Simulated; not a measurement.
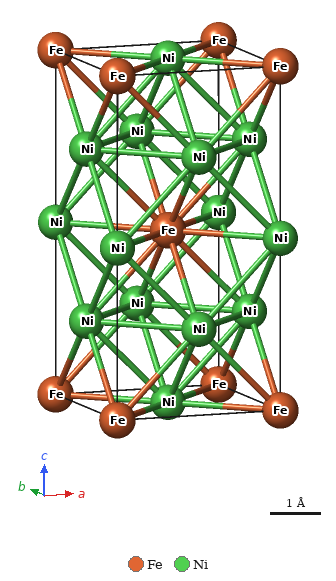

Phonons of solid FeNi3, at the zone centre. The picture is a ball-and-stick view of the conventional cell (2 times the calculation's cell), seen slightly off an axis. Lengths and directions refer to the drawn axes.

Level of theory: DFT PBE, scalar-relativistic, plane waves, PAW. (plane-wave cutoff 420 eV; k-point mesh 18 × 18 × 18; occupations gaussian; smearing width 0.2 eV; collinear spin)

The frequencies depend somewhat on the k-mesh and the smearing.

**List the optical modes.**

The calculation's cell holds 4 atoms, so there are 9 optical modes, in 6 levels. The optical modes span B₁g + 2E_u + 2A₂u + E_g. No level is unstable.

| level | symmetry | frequency (cm⁻¹) | activity |
| --- | --- | --- | --- |
| 1 | B₁g | 201 | Raman-active |
| 2 | E_u | 205 | infrared-active |
| 3 | A₂u | 217 | infrared-active |
| 4 | E_u | 234 | infrared-active |
| 5 | E_g | 243 | Raman-active |
| 6 | A₂u | 266 | infrared-active |

In this calculation the crystal has no gap, so free carriers would screen its infrared response.

The modes drawn as arrows (one member of each degenerate set):

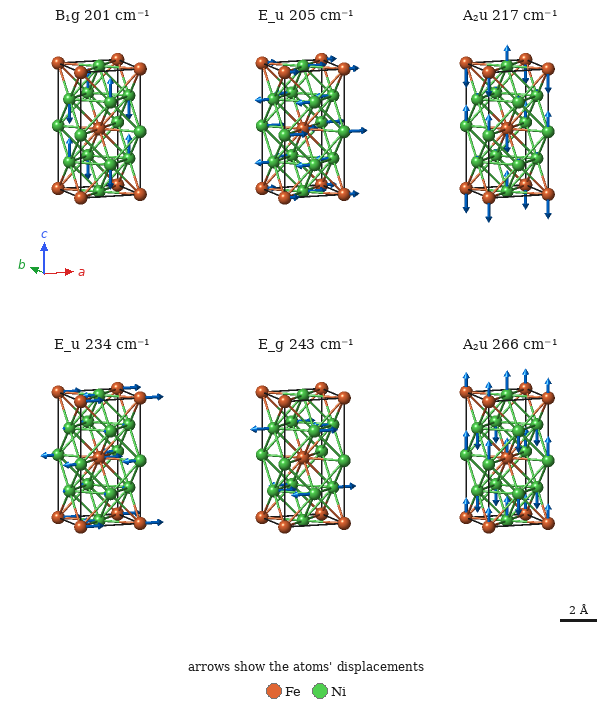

The PBE phonon run behind this took 14 min of wall time on 4 threads of Intel Xeon 6975P-C (Granite Rapids), with a peak memory of 5.4 GiB. Command: `dft run input.yaml --threads 4 --pin off --max-ram 8192MiB --backend cpu --events-out ev --progress --plain --runs-dir out`. The host was shared, and the program was a development build.
